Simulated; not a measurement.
## Density-of-states calculation, with input and output: HgSe (part 1 of 2)

The run: density-of-states calculation of HgSe (P3₂21, 6 atoms in the cell). Method and program: DFT HSE06, scalar-relativistic, plane waves, PAW, no spin polarisation (unnamed code).

The structure derives from a Materials Project entry. Figures and captions count atoms from 1; the log counts them from 0 in places.

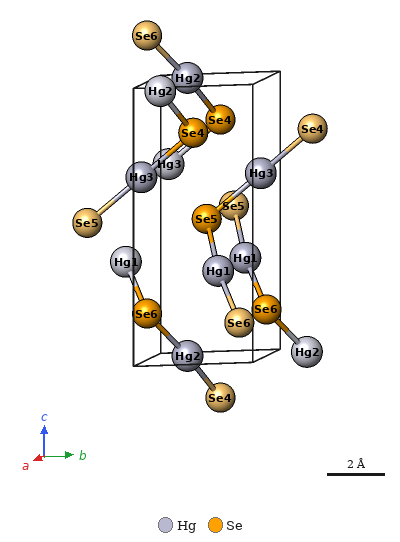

The structure as given in the input (ball-and-stick view of the cell of the calculation, seen slightly off an axis; neighbours outside the cell are drawn fainter; atoms are numbered from 1 in the order of the input). An atom can appear more than once, as a periodic image.

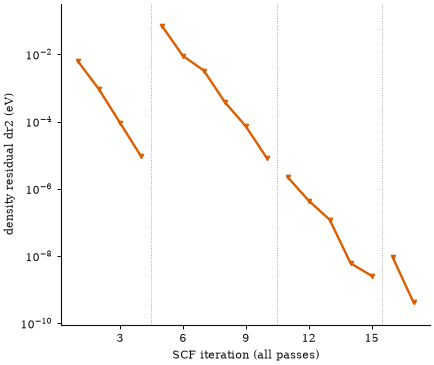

Convergence of the self-consistent field: density residual dr2 against the SCF iteration. The run starts with a semilocal functional; after that each stretch between dotted lines is one SCF of the hybrid functional between two exact rebuilds of the exchange operator by the outer loop. Early passes are stopped at a loose threshold. The passes take 4, 6, 5 and 2 iterations.

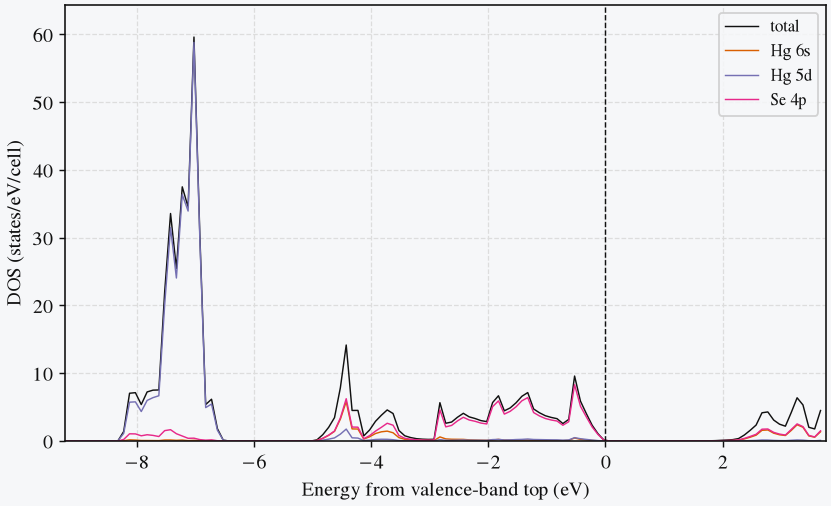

Density of states (projected on Löwdin-orthogonalised atomic shells), with energies from the valence-band top. There is a gap of 1.55 eV on the k-point mesh.

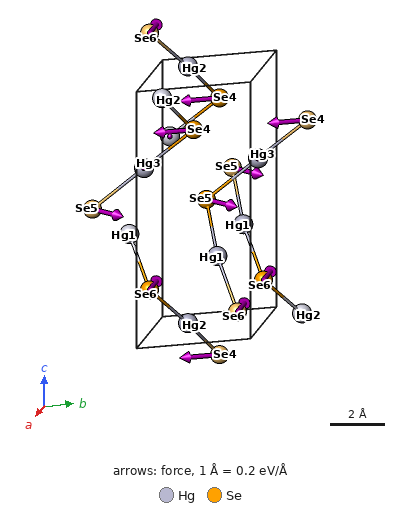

Forces on the atoms as pink arrows (ball-and-stick view of the cell of the calculation, seen slightly off an axis; neighbours outside the cell are drawn fainter; atoms are numbered from 1 in the order of the input). The largest act on all 3 Se atoms (0.32 eV/Å). The geometry is not a stationary point of this energy.

These pictures come from the run below.

**The input**
```yaml
crystal:
  lattice:
    - [4.4255169808, 0.0, 0.0]
    - [-2.2127584904, 3.8326101302, 0.0]
    - [0.0, 0.0, 9.8844596645]
  atoms:
    - { symbol: Hg, position: [0.0, 0.7091652347, 0.3333333333] }
    - { symbol: Hg, position: [0.2908347653, 0.2908347653, 0.0] }
    - { symbol: Hg, position: [0.7091652347, 0.0, 0.6666666667] }
    - { symbol: Se, position: [0.0, 0.5006067591, 0.8333333333] }
    - { symbol: Se, position: [0.4993932409, 0.4993932409, 0.5] }
    - { symbol: Se, position: [0.5006067591, 0.0, 0.1666666667] }
basis:
  ecutwfc: 420
  ecutrho_ratio: 4
kpoints:
  mp_grid: { grid: [4, 4, 2] }
hamiltonian:
  xc: hse06
scf:
  occupations: { method: gaussian, width: 0.05 }
  n_extra_bands: 20
output:
  forces: true
  stress: true
  eigenvalues: true
  populations: true
  dos: { projected: true, de: 0.02 }
```

Launch command:
```bash
dft run input.yaml --threads 4 --pin off --max-ram 8192MiB --backend cpu --events-out ev --progress --plain --runs-dir out
```

**What the program printed**
```
Warning: output.stress: scf.convergence.dr2_threshold = 1e-7 eV (the SCF's general default) is looser than the 6e-10 eV advised for a printed stress (1e-10 eV for each atom of the cell: 6). What an SCF threshold leaves in a stress goes as its square root, and in the free energy as the threshold itself, and one threshold admits the most on a small cell: of the crystals measured, under no hybrid functional and no lock of the moments, on runs that ended without the residual-converged pass, on stresses that held no estimate of that error, the worst erred by over 100 MPa in a component at 1e-7 eV an atom and by under 5 at 1e-10. Set scf.convergence.dr2_threshold to 6e-10 eV or tighter. The threshold is an SCF's pass mark: one that does not reach it within its budget of iterations ends unconverged, or closes short of it on a stop that the run arms, and scf.convergence.dr2_threshold's page says what that costs each kind of run
Warning: output.stress: scf.exx.energy_threshold = 1e-6 eV is looser than the 6e-8 eV advised for a stress under a hybrid functional (1e-8 eV for each atom of the cell: 6). Every SCF of the exchange loop can meet its threshold on dr2 while the loop round them stops early: no threshold on dr2 bounds what that leaves in the stress. Set scf.exx.energy_threshold to 6e-8 eV or tighter. The threshold is the loop's pass mark: a loop that does not reach it within its budget of cycles ends unconverged, and scf.exx.energy_threshold's page has the law
scf.n_extra_bands = 20 over 54 filled bands (N_el = 108.0): the run solves 74 bands
Engine: dft, aarch64-unknown-linux-gnu
Pseudopotentials: kind: paw
Pseudopotential: Hg, paw, valence charge 20, recommended cutoff 420 eV (normal), Hg.paw
Pseudopotential: Se, paw, valence charge 16, recommended cutoff 420 eV (normal), Se.paw
Functional definition: HSE06
  parameter a = 0.25
  parameter omega = 0.11/bohr
  exchange = pbe_x - a*pbe_x_sr(omega) + a*exact_x_sr(omega)
  correlation = pbe_c
Crystal: 6 atoms, lattice volume = 167.653 Å³
Basis set: ecut = 420 eV, 3315 PW (Γ), exchange–correlation on 60×60×144 points (8 copies of the dense FFT grid, shifted against one another)
Bands: 74, of which v1, the nominal top of the filled ones, is band 54 counted from 1 (53 counted from 0)
Symmetry: 6 space group operations
Space group: P3221 (ITA 154), of the structure as read, at distance tolerance 5.5e-5 Å
k-points: 8 of 32 (time reversal used)
Non-local potential: Hg, projectors of the file, l = 0: 3, l = 1: 2, l = 2: 2, l = 3: 1
Non-local potential: Se, projectors of the file, l = 0: 2, l = 1: 2, l = 2: 3, l = 3: 1
PAW form: soft (Blöchl's): semilocal exchange-correlation on the pseudo side does not see the compensation charge
PAW frozen core: Hg, regenerated for the run's functional, and the local potential with it (the file was generated under x = pbe(κ = 0.804, μ = 0.2195149727645171), c = pbe(β = 0.06672455060314922))
PAW frozen core: Se, regenerated for the run's functional, and the local potential with it (the file was generated under x = pbe(κ = 0.804, μ = 0.2195149727645171), c = pbe(β = 0.06672455060314922))
PAW one-centre angular grid: Hg, 590 points (default); XC on 64 Gauss nodes
PAW one-centre angular grid: Se, 590 points (default); XC on 64 Gauss nodes
Initial density: superposition of atomic densities (neutral atoms: chi_scale 0, normalization atom), corrected by the library's trained network
Initial wavefunctions: pseudopotential atomic-orbital guess
Functional: x = pbe(κ = 0.804, μ = 0.2195149727645171), c = pbe(β = 0.06672455060314922), warm-up for x = pbe(κ = 0.804, μ = 0.2195149727645171) + 0.25 (exact − pbe) at short range (hse, ω = 0.20786987370883472 Å⁻¹), c = pbe(β = 0.06672455060314922); HSE06 as pw.x's `hse` composes it (authors' and Libxc's form: `xc: wpbeh`)
SCF iter   1: F=—  HF=-57848.685296 eV  |F-HF|=—  |Δ(HF+E_count)|=         —  Δρ=2.21e-3  dr2=6.21e-3  ethr=1.77e-3  ⟨swp⟩=13.8  Hψ=2762  notcnv=0
preconditioner: auto → none  [insulator: Δε(μ)=0.906 eV  Ē_g=13.263 eV  σ=0.050 eV  W_gap=1.00  n_scr=48 (ndim 8)  ℏωp=21.1 eV  f_vac=0.092  D(μ)=0.00/eV (n_scr^D=0)]
SCF iter   2: F=—  HF=-57848.684449 eV  |F-HF|=—  |Δ(HF+E_count)|=   8.47e-4  Δρ=7.28e-4  dr2=9.14e-4  ethr=5.75e-6  ⟨swp⟩=5.1  Hψ=1498  notcnv=0  defer=4
SCF iter   3: F=—  HF=-57848.684397 eV  |F-HF|=—  |Δ(HF+E_count)|=   5.20e-5  Δρ=3.79e-4  dr2=9.33e-5  ethr=8.46e-7  ⟨swp⟩=3.2  Hψ=1287  notcnv=0  defer=2
iter 4 solved again at ethr=8.50e-9 eV; its pass at ethr=8.64e-8 eV (dr2=9.18e-6 eV) is discarded
SCF iter   4: F=-57848.684519 eV  HF=-57848.684510 eV  |F-HF|=9.15e-6  |Δ(HF+E_count)|=   1.12e-4  Δρ=1.08e-4  dr2=9.43e-6  ethr=8.50e-9  ⟨swp⟩=4.1  Hψ=2245  notcnv=0  defer=1
SCF 1 stopped early in 4 iterations: F = -57848.684519 eV  dr2 = 9.43e-6
  greatest PAW one-centre occupation: 1.000 electrons in one spin orbital (limit 2), on the Hg atom at site 2 (counted from 0), in its partial waves of l = 0
Initial density: handed on by an earlier stage of this run
Initial wavefunctions: those handed on with the density
Functional: x = pbe(κ = 0.804, μ = 0.2195149727645171) + 0.25 (exact − pbe) at short range (hse, ω = 0.20786987370883472 Å⁻¹), c = pbe(β = 0.06672455060314922); HSE06 as pw.x's `hse` composes it (authors' and Libxc's form: `xc: wpbeh`)
Exchange kernel: α = 0.2500, screened, ω = 0.2079 Å⁻¹, Wigner–Seitz truncation, v(0) = 1041.4069 eV·Å³, q-mesh 4×4×2, nearest image of the exchange supercell L = 17.70 Å, pair-density grid 18×18×45, without the augmentation charges, whose exchange is taken in its separable form by FFT convolution over the k-point mesh (sized by the pseudopotential files, 27×27×72 at the most), smooth part of the exact exchange by density-matrix convolution
Frozen-core exchange: fock
SCF iter   1: F=—  HF=-57863.181228 eV  |F-HF|=—  |Δ(HF+E_count)|=         —  Δρ=7.68e-3  dr2=7.08e-2  ethr=8.73e-8  ⟨swp⟩=10.4  Hψ=3093  notcnv=0
preconditioner: auto → none  [insulator: Δε(μ)=1.502 eV  Ē_g=15.105 eV  σ=0.050 eV  W_gap=1.00  n_scr=48 (ndim 8)  ℏωp=21.1 eV  f_vac=0.092  D(μ)=0.00/eV (n_scr^D=0)]
SCF iter   2: F=—  HF=-57863.147122 eV  |F-HF|=—  |Δ(HF+E_count)|=   3.41e-2  Δρ=3.15e-3  dr2=9.04e-3  ethr=8.73e-8  ⟨swp⟩=4.0  Hψ=2051  notcnv=0
SCF iter   3: F=—  HF=-57863.177882 eV  |F-HF|=—  |Δ(HF+E_count)|=   3.08e-2  Δρ=2.06e-3  dr2=3.30e-3  ethr=8.73e-8  ⟨swp⟩=4.0  Hψ=2015  notcnv=0
SCF iter   4: F=—  HF=-57863.177131 eV  |F-HF|=—  |Δ(HF+E_count)|=   7.51e-4  Δρ=7.00e-4  dr2=3.81e-4  ethr=8.73e-8  ⟨swp⟩=4.0  Hψ=1498  notcnv=0
SCF iter   5: F=—  HF=-57863.177661 eV  |F-HF|=—  |Δ(HF+E_count)|=   5.30e-4  Δρ=1.76e-4  dr2=7.27e-5  ethr=8.73e-8  ⟨swp⟩=3.4  Hψ=1281  notcnv=0
SCF iter   6: F=-57863.177635 eV  HF=-57863.177642 eV  |F-HF|=6.64e-6  |Δ(HF+E_count)|=   1.93e-5  Δρ=5.32e-5  dr2=8.30e-6  ethr=5.73e-8  ⟨swp⟩=3.0  Hψ=1131  notcnv=0
SCF 2 stopped early in 6 iterations: F = -57863.177635 eV  dr2 = 8.30e-6
  Residual-converged pass: ⟨swp⟩=2.8  Hψ=1975  notcnv=0  max |occ|·‖R‖ = 6.5e-6 eV (tolerance 6.7e-6 eV)  dr2=8.43e-6  dr2_onsite=1.19e-6  max |Δocc| = 4.4e-110
  greatest PAW one-centre occupation: 1.001 electrons in one spin orbital (limit 2), on the Hg atom at site 2 (counted from 0), in its partial waves of l = 0
hybrid outer 1: dexx = +3.655e-2 eV, tail = 2.50e-4 eV
Exchange kernel: α = 0.2500, screened, ω = 0.2079 Å⁻¹, Wigner–Seitz truncation, v(0) = 1041.4069 eV·Å³, q-mesh 4×4×2, nearest image of the exchange supercell L = 17.70 Å, pair-density grid 18×18×45, without the augmentation charges, whose exchange is taken in its separable form by FFT convolution over the k-point mesh (sized by the pseudopotential files, 27×27×72 at the most), smooth part of the exact exchange by density-matrix convolution
Frozen-core exchange: fock
```

The HSE06 single point behind this (6 atoms in its input) took 52 s of wall time on 4 threads of Arm Neoverse V1, with a peak memory of 1.9 GiB. The host was shared, and the unnamed code was a development build.
